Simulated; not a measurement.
# Calculations on ZrSi

### Relaxation

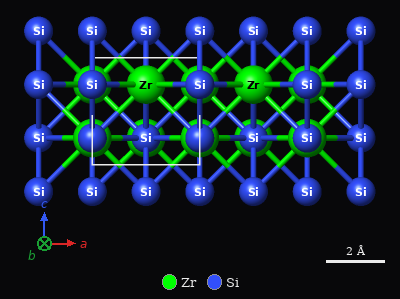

This is the input geometry for a relaxation of solid ZrSi (set up in Cmcm). The picture is a ball-and-stick view of the conventional cell (2 times the calculation's cell), repeated 2 × 1 × 1 with one cell outlined, seen along the b axis. Lengths and directions refer to the drawn axes.

Level of theory: DFT PBE, scalar-relativistic, plane waves, PAW.

The input:
```yaml
crystal:
  lattice:
    - [1.882, -4.9585, 0.0]
    - [1.882, 4.9585, 0.0]
    - [0.0, 0.0, 3.748]
  atoms:
    - { symbol: Zr, position: [0.3544, 0.6456, 0.75] }
    - { symbol: Zr, position: [0.6456, 0.3544, 0.25] }
    - { symbol: Si, position: [0.0776, 0.9224, 0.75] }
    - { symbol: Si, position: [0.9224, 0.0776, 0.25] }
basis:
  ecutwfc: 420
kpoints:
  mp_grid: { grid: [12, 12, 12] }
hamiltonian:
  xc: pbe
scf:
  occupations: { method: gaussian, width: 0.1 }
output:
  forces: true
  stress: true
  eigenvalues: true
  write_density: true
  write_potential: true
  elf: true
  volumetric_format: npy
relax:
  adjacent_minimum: "off"
  f_tol: 0.005
  max_steps: 80
  cell: { stress_tol: 0.05 }
```

Launched with:
```bash
dft run input.yaml --threads 1 --pin off --max-ram 2560MiB --backend cpu --events-out ev --progress --plain --runs-dir out
```

What does the optimiser find from here?

The energy falls by 6.5 meV per cell of the calculation in 4 accepted moves (6 points after the start). Largest force component: 0.12 eV/Å at the start, 0.0043 eV/Å at the end. The pressure goes from 1.81 to 0.00 GPa. The line search rejected the trial step at point 1 of the run, counted from 0. The SCF was repeated once at an unchanged geometry on a basis and grid sized afresh for the cell, which shifted the energy by 0.2 meV per cell of the calculation at most. The largest moves relative to the cell, 0.010 Å, are those of Si3 and Si4. Si3 goes along −b. Largest moves by element: Si 0.010 Å, Zr 0.005 Å. Cell: a 3.764 → 3.772 Å (+0.2 %), b 9.917 → 9.961 Å (+0.4 %), c 3.748 → 3.770 Å (+0.6 %). Volume +1.2 %. Among the contacts that change: Si3–Si4 2.425 → 2.451 Å, Zr1–Zr2 3.368 → 3.387 Å, Zr1–Si3 2.905 → 2.919 Å, Zr1–Zr2 (another image) 3.443 → 3.452 Å. The space group stays Cmcm (No. 63). The run took 3.1 min on 1 thread of Intel(R) Xeon(R) Platinum 8259CL CPU @ 2.50GHz (Skylake/Cascade Lake) (shared host), peak memory 0.72 GiB.

### Relaxation

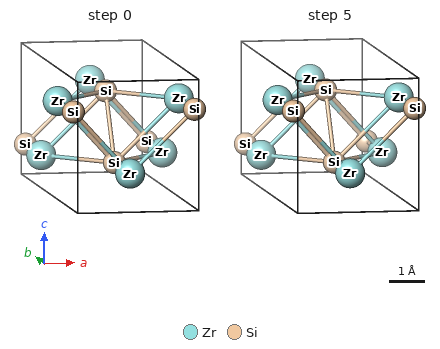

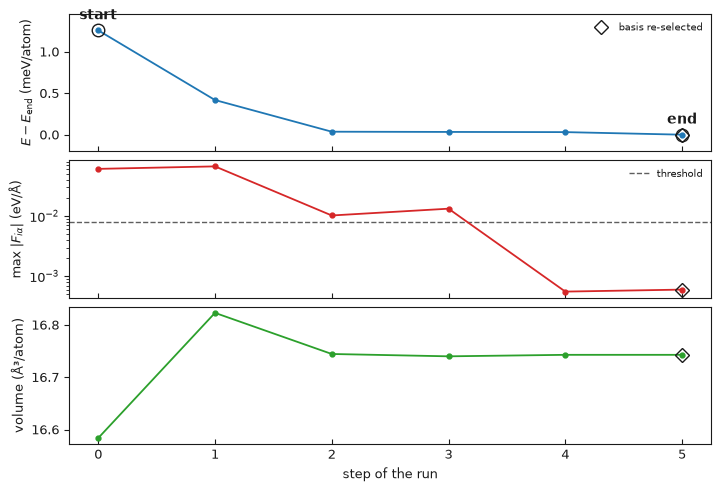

First and last geometry of a relaxation of crystalline ZrSi (set up in Cmcm), with the history of the run. A ball-and-stick model of the cell of the calculation, seen slightly off an axis.

Case: biaxial strain in the a-b plane of -4.5 %; c and atoms relaxed.

All numbers below come from DFT PBE, scalar-relativistic, plane waves, PAW.

The input:
```yaml
crystal:
  lattice:
    - [3.6018176943, 0.0, 0.0]
    - [0.0, 9.5132004808, 0.0]
    - [0.0, 0.0, 3.8718871536]
  atoms:
    - { symbol: Zr, position: [0.5, 0.1450195846, 0.25] }
    - { symbol: Zr, position: [0.0, 0.3549804154, 0.75] }
    - { symbol: Zr, position: [0.0, 0.6450195846, 0.25] }
    - { symbol: Zr, position: [0.5, 0.8549804154, 0.75] }
    - { symbol: Si, position: [0.5, 0.4228304126, 0.25] }
    - { symbol: Si, position: [0.0, 0.0771695874, 0.75] }
    - { symbol: Si, position: [0.0, 0.9228304126, 0.25] }
    - { symbol: Si, position: [0.5, 0.5771695874, 0.75] }
basis:
  ecutwfc: 420
kpoints:
  mp_grid: { grid: [10, 4, 10] }
hamiltonian:
  xc: pbe
scf:
  occupations: { method: gaussian, width: 0.1 }
output:
  forces: true
  stress: true
  eigenvalues: true
relax:
  adjacent_minimum: "off"
  f_tol: 0.008
  max_steps: 40
  cell: { stress_tol: 0.015, fix: [a, b, gamma] }
```

Launched with:
```bash
dft run input.yaml --threads 1 --pin off --max-ram 2560MiB --backend cpu --events-out ev --progress --plain --runs-dir out
```

Q: What do the curves and the structures tell?

A: It converged. Over 4 accepted moves (5 points after the start) the energy falls by 1.3 meV per atom. Largest force component: 0.061 eV/Å at the start, 0.0006 eV/Å at the end. Pressure: 11.34 GPa at the start and 9.79 GPa at the end. The SCF was repeated once at an unchanged geometry on a basis and grid sized afresh for the cell, which shifted the energy by less than 0.05 meV per atom at most. The largest moves relative to the cell, 0.006 Å, are those of Si5, Si6, Si7 and Si8. Si5 goes along +b. Largest moves by element: Si 0.006 Å, Zr 0.002 Å. The drawn cell changes as follows: a unchanged at 3.602 Å, b unchanged at 9.513 Å, c 3.872 → 3.909 Å (+1.0 %); the volume changes by +1.0 %. Near-neighbour distances that change, for instance: Zr1–Si6 2.722 → 2.736 Å, Zr1–Zr2 3.314 → 3.327 Å, Si5–Si8 2.430 → 2.438 Å, Zr1–Zr4 3.371 → 3.379 Å. The space group stays Cmcm (No. 63). Cost: 3.3 min on 1 thread of Intel(R) Xeon(R) Platinum 8259CL CPU @ 2.50GHz (Skylake/Cascade Lake), with other jobs on the host, peak memory 0.75 GiB.

### A change

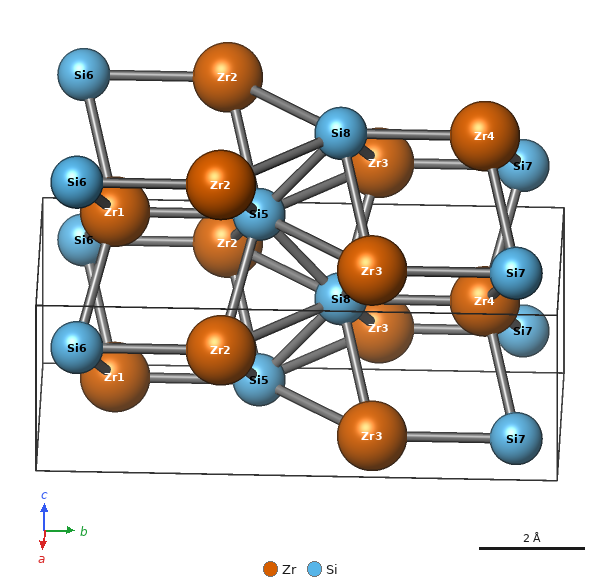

This is a crystal of ZrSi (set up in Cmcm). The picture is a ball-and-stick view of the cell of the calculation, repeated 1 × 1 × 2 with one cell outlined, seen from a free direction.

Computed with DFT PBE, scalar-relativistic, plane waves, PAW. Set-up: plane-wave cutoff 420 eV; k-point mesh 10 × 4 × 10; occupations gaussian; smearing width 0.1 eV; no spin polarisation.

The variant: Biaxial strain in the a–b plane, −4.5 %, is applied. The c axis and the atoms are relaxed.

Q: What is the effect?

A: Cell: a 3.772 → 3.602 Å (−4.5 %), b 9.961 → 9.513 Å (−4.5 %), c 3.770 → 3.909 Å (+3.7 %). Volume −5.4 %. The largest moves relative to the cell, 0.019 Å, are those of Si5, Si6, Si7 and Si8. Si7 goes along +b. Largest moves by element: Si 0.019 Å, Zr 0.003 Å. Some distances before and after: Si–Zr 2.919 → 2.771 Å, Si–Zr 2.748 → 2.650 to 2.736 Å, Si–Si 2.451 → 2.438 Å. The space group stays Cmcm (No. 63). The energy rises by 68.0 meV per atom. Pressure: 0.0 GPa before, 9.8 GPa after. The principal stresses (compression positive) are 18.9 GPa along b, 10.5 GPa along a, none along the third axis.

Drawn alike, the variant:

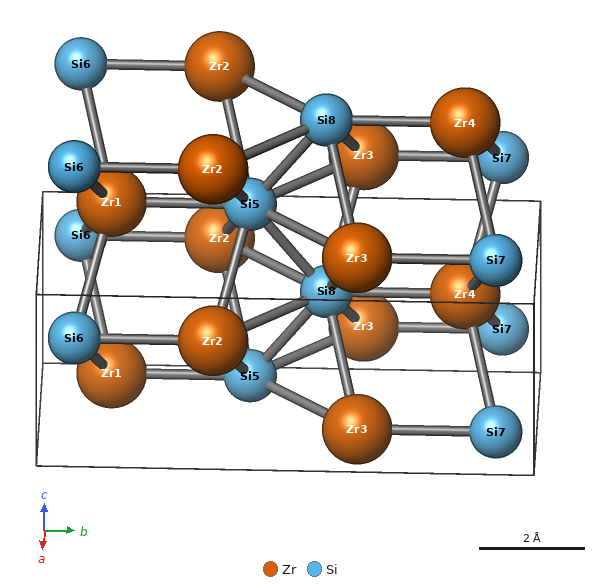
